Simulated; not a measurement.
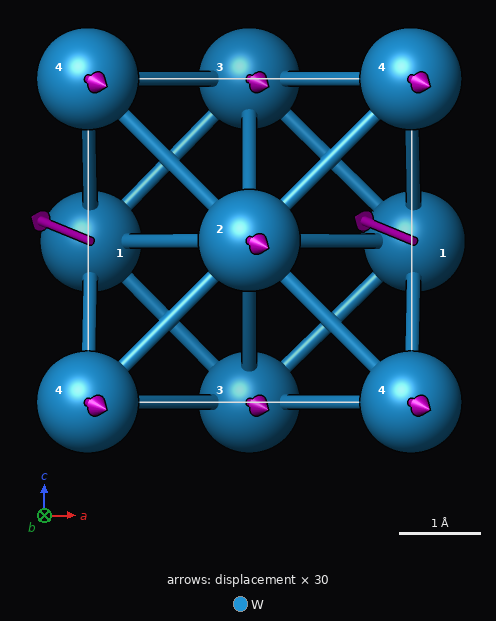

A relaxation of crystalline W (set up in P1). The starting structure is drawn; purple arrows show the displacements (the part carried along by the change of the cell is left out), 30 times their true length.

The picture is a ball-and-stick view of the cell of the calculation, seen along the b axis.

The calculation used an electronic-structure code, DFT PBEsol, scalar-relativistic, plane waves, PAW.

The input:
```yaml
crystal:
  lattice:
    - [3.9979915334, 0.0, 0.0]
    - [0.0, -3.9979915334, 0.0]
    - [0.0, 0.0, -3.9979915334]
  atoms:
    - { symbol: W, position: [0.0080153903, 0.4924479962, 0.4976739624] }
    - { symbol: W, position: [0.4973282032, 0.0025173346, 0.5007753459] }
    - { symbol: W, position: [0.4973282032, 0.5025173346, 0.0007753459] }
    - { symbol: W, position: [-0.0026717968, 0.0025173346, 0.0007753459] }
basis:
  ecutwfc: 420
kpoints:
  mp_grid: { grid: [8, 8, 8] }
hamiltonian:
  xc: pbesol
scf:
  occupations: { method: gaussian, width: 0.15 }
output:
  forces: true
  stress: true
  eigenvalues: true
relax:
  adjacent_minimum: "off"
  f_tol: 0.01
  max_steps: 80
  cell: { stress_tol: 0.1 }
```

Command:
```bash
dft run input.yaml --threads 1 --pin off --max-ram 2560MiB --backend cpu --events-out ev --progress --plain --runs-dir out
```

Q: What did the optimiser do to the structure, and how much energy did it gain?

A: The largest move relative to the cell is that of W1, 0.043 Å along [−3 3 1]. The volume changes by −1.8 %, with a 3.998 → 3.150 Å (−21.2 %), b = c 3.998 → 4.462 Å (+11.6 %). Some distances before and after: W1–W1 3.998 → 3.150 Å, W1–W4 2.790 → 3.155 Å, W2–W3 2.827 → 3.155 Å, W1–W4 (another image) 2.847 → 3.155 Å. Within 0.06 Å the space group is Amm2 at the start and Im-3m at the end; at a tighter tolerance it can be lower. The energy falls by 500 meV per atom in 11 accepted moves (14 points after the start). The largest force component goes from 0.49 to under 0.0001 eV/Å. Pressure: −0.14 GPa at the start and 0.00 GPa at the end. The line search rejected the trial step at point 1 of the run, counted from 0. The SCF was repeated twice at an unchanged geometry on a basis and grid sized afresh for the cell, which shifted the energy by 1.3 meV per atom at most.

Cost: the PBEsol cell relaxation behind this (4 atoms in its input) took 12 min of wall time on one thread of Arm Neoverse V2, with a peak memory of 0.71 GiB. The host was shared, so the time is rough. The program was a development build.
